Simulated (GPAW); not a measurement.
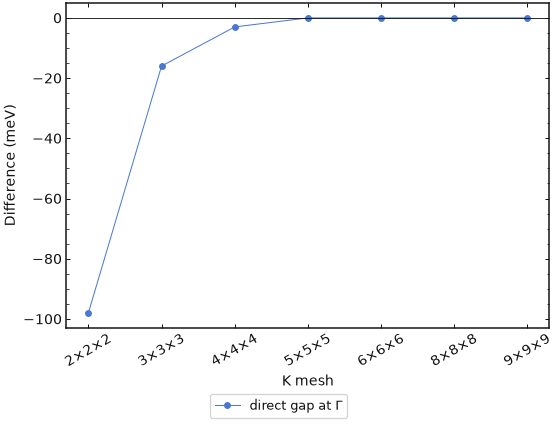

Gaps of antifluorite-type Na2S, space group Fm-3m, 3 atoms in the primitive cell (cubic a = 6.547 Å) as the k mesh is raised, all else fixed. The plot shows differences from the last run. Method: PBEsol, PAW data sets generated in the run's folder for this functional, no spin polarisation, no spin-orbit coupling, 800 eV cutoff, Fermi-Dirac smearing of 0.05 eV (GPAW 26.7.0).

Q: Which k mesh is enough for 10 meV?

A: The direct gap at Γ starts −98 meV from the last run and stays within 10 meV of it from 4×4×4 on.

```csv
k mesh,direct gap at Γ (eV)
2×2×2,2.266
3×3×3,2.348
4×4×4,2.361
5×5×5,2.364
6×6×6,2.364
8×8×8,2.364
9×9×9,2.364
```

LDA, GGA and most meta-GGA functionals understate gaps.

Time and hardware: 7 timed runs behind this took 6.8 to 26 s of wall time each (median 11 s), on one thread of Intel Xeon Platinum 8488C (Sapphire Rapids). The hosts were shared, so the times are rough.
